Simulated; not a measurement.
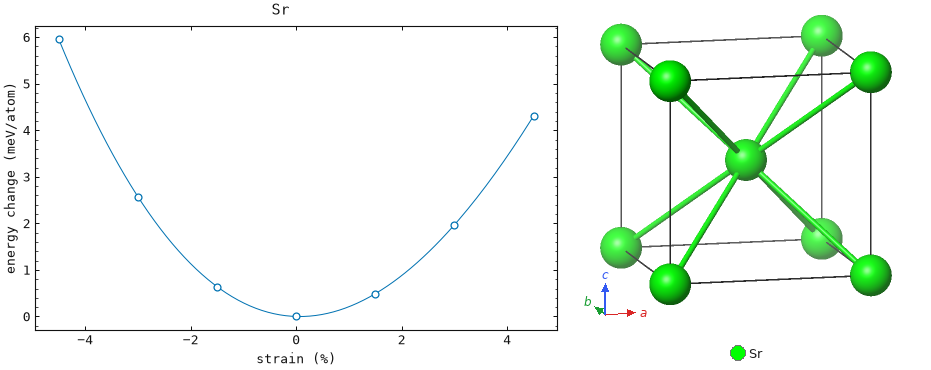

Calculation: energy, stress and cell of a relaxed crystal along a series of strains, atoms and what the cell freedom names relaxed within the symmetry; plane waves with PAW datasets, Γ-centred k mesh; energies extrapolated to zero smearing. Level: PBEsol, no spin polarisation.

```csv
setting,value
wave cutoff,420 eV
k mesh,12×12×12
occupations,Gaussian
smearing width,0.1 eV
strain kind,stretch along c with a and b held
cell freedom,"cell held, only c stretched"
```

Structure:
```
CELL_PARAMETERS angstrom
4.66990 0.00000 0.00000
0.00000 4.66990 0.00000
0.00000 0.00000 4.66990
ATOMIC_POSITIONS crystal
Sr 0.00000 0.00000 0.00000
Sr 0.50000 0.50000 0.50000
```

Figure. Energy change against strain for Sr, space group Im-3m (No. 229). The cell is drawn beside the plot.

The energy rises on both sides of the starting structure, which is therefore the lowest of these points. The energy change is 5.95 meV/atom at strain −4.5 % and 4.31 meV/atom at 4.5 %; the lowest computed point is at strain 0.0 % (0.00 meV/atom). The solid is metallic at every point.

Input of one of the runs behind the figure:
```
crystal:
  lattice:
    - [4.6699047934, 0.0, 0.0]
    - [0.0, 4.6699047934, 0.0]
    - [0.0, 0.0, 4.6699047934]
  atoms:
    - { symbol: Sr, position: [0.0, 0.0, 0.0] }
    - { symbol: Sr, position: [0.5, 0.5, 0.5] }
basis:
  ecutwfc: 420
kpoints:
  mp_grid: { grid: [12, 12, 12] }
hamiltonian:
  xc: pbesol
scf:
  occupations: { method: gaussian, width: 0.1 }
output:
  forces: true
  stress: true
  eigenvalues: true
```

Command:
```bash
dft run input.yaml --threads 1 --pin off --max-ram 2560MiB --backend cpu --events-out ev --progress --plain --runs-dir out
```

Timing: 7 timed runs behind this (PBEsol single point; inputs of 2 atoms) needed 4 to 6.2 s of wall time each (median 4.3 s), on one thread of AMD EPYC 9R45 (Zen 5) or Arm Neoverse V1. The hosts were shared with other jobs. The program was a development build.
